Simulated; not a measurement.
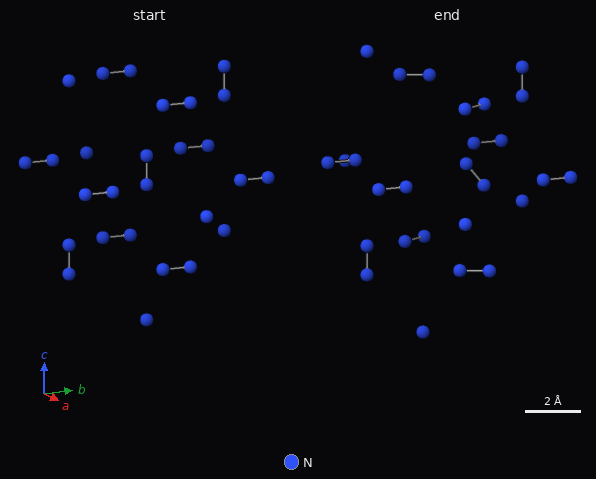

The structure of a defect cell of composition N before (left) and after (right) a relaxation, at one scale.

The picture is a ball-and-stick view of the atoms within 5.8 Å of the atom that moves most (axes of the conventional cell (4 times the calculation's cell) (origin shifted)), seen slightly off an axis. Lengths and directions refer to the drawn axes.

Case: N vacancy, atoms relaxed.

Level of theory: DFT PBEsol, scalar-relativistic, plane waves, PAW. Set-up: plane-wave cutoff 420 eV; k-point mesh 4 × 4 × 4; occupations gaussian; smearing width 0.05 eV; no spin polarisation; atoms relaxed in a fixed cell; force threshold 0.02 eV/Å; at most 50 steps.

**Describe what moved and what it gained.**

The run was cut off at its time limit before the relaxation converged, so the last structure is only a point on the way. The largest moves, 1.58 Å, are those of N atoms. The lattice vectors keep their values. Some distances before and after: N–N 3.696 → 1.699 Å, N–N 1.100 → 1.123 Å. After 18 accepted moves (20 points after the start) the energy has fallen by 1.717 eV per cell of the calculation. Largest force component: 0.021 eV/Å at the start, 0.63 eV/Å at the end. The line search rejected the trial steps at points 2, 4 of the run, counted from 0. The forces were under the threshold at step 3 (counted from 0), but the run went on from there. The run took about 22 core-minutes on a shared host.

Limits of the set-up: the periodic images lie only 8.4 Å apart, so the values are limited by the cell's size.
